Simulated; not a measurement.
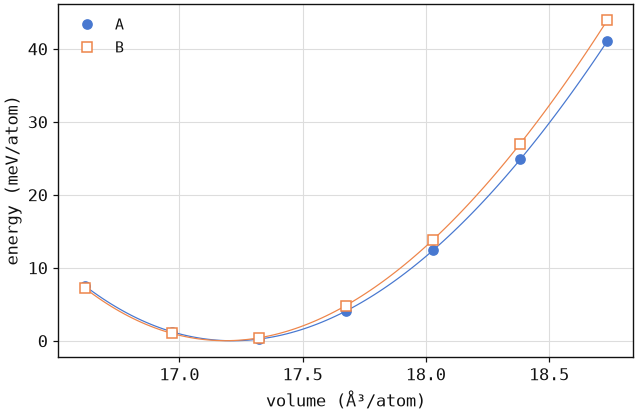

The figure compares two calculations of the energy against volume, each curve from its own zero. The first is for Ti, space group Im-3m (No. 229).

The cell holds 1 atom.

Calculation: plane-wave DFT, no spin polarisation; energies at scaled volumes of the given cell, shape and fractions fixed, counted from the fit's minimum, third-order Birch-Murnaghan fit. Level: r2SCAN.

- k mesh: 11×11×11
- occupations: Fermi–Dirac
- smearing width: 0.05 eV
- potentials: built-in PAW
- wave cutoff: 500 eV
- density cutoff: 2000 eV

In the second, the level changes from r2SCAN to HSE06. The second calculation uses wave cutoff 420.0 eV and k mesh 8×8×8.

### Which of A and B is the second calculation, and what did the change do?

B. The equilibrium volume hardly changes (17.22 and 17.19 Å³/atom) and the bulk modulus rises from 110 to 116 GPa (+5.5 %).

For HSE06, limits of the calculation: coarse k mesh.

V0 and the bulk modulus come from third-order Birch–Murnaghan fits.

Run times: 16 timed runs behind this needed 1.2 s to 3 min of wall time each (median 13 s), on 2 threads of AMD EPYC 7R13 (Zen 3) or Arm Neoverse V1, plus one NVIDIA H100 GPU for 7 of the runs. The hosts were shared, so the times are rough. The program was a development build.
